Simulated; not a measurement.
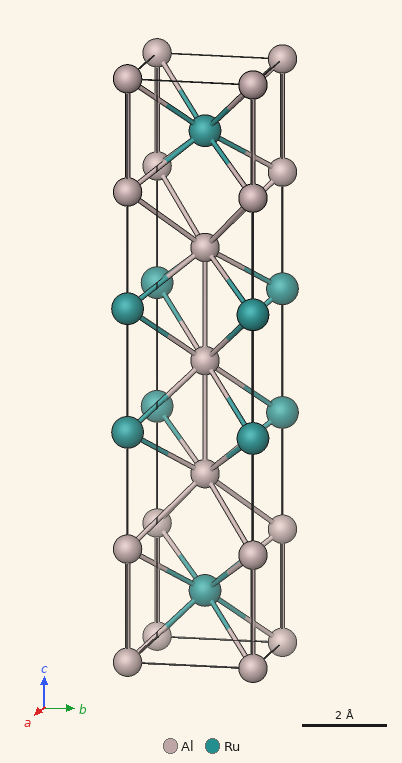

We look at a ball-and-stick model of the crystal slightly off an axis. The outline marks the conventional unit cell.

Al$_{3}$Ru$_{2}$, space group I4/mmm (No. 139), a = 3.102 Å, b = 3.102 Å, c = 14.360 Å, α = 90.00°, β = 90.00°, γ = 90.00°. The structure comes from a structure listed in the Materials Project. Earlier steps of the study may have refined or changed the cell and positions. The program was used for an electronic-structure calculation on it.

This one geometry was computed with an electronic-structure code (DFT, plane waves, PAW) at three levels of theory: PBE, LDA and r2SCAN.

Which level gives the highest pressure at this volume, and what does that say about its equilibrium volume?

Answer. Highest: PBE (0.0 GPa), which points to the largest equilibrium volume. Lowest, with the smallest volume: LDA (-9.1 GPa). Levels within 0.5 GPa of each other can't be told apart.

How does the band gap change with the level of theory?

Answer. All levels give a metal.

Collect the results in a table.

Answer.
| level | cutoff (eV) | k-mesh of the run's cell | gap (eV) | pressure (GPa) |
| --- | --- | --- | --- | --- |
| PBE | 420 | 16×16×16 | metal | 0.0 |
| LDA | 420 | 16×16×16 | metal | -9.1 |
| r2SCAN | 500 | 16×16×16 | metal | -4.1 |

Gaps are taken on the k-mesh, the band path or extra points of each run.

Wall-clock times with 5 atoms in the input: LDA single point, 6.4 min on one thread of Intel Xeon at 2.5 GHz (Skylake/Cascade Lake); PBE single point, 6.8 min on one thread of AMD EPYC 7571; r2SCAN single point, 11 min on one thread of Intel Xeon at 2.5 GHz (Skylake/Cascade Lake). Each time covers all that its run computed. The hosts were shared, and the program was a development build.
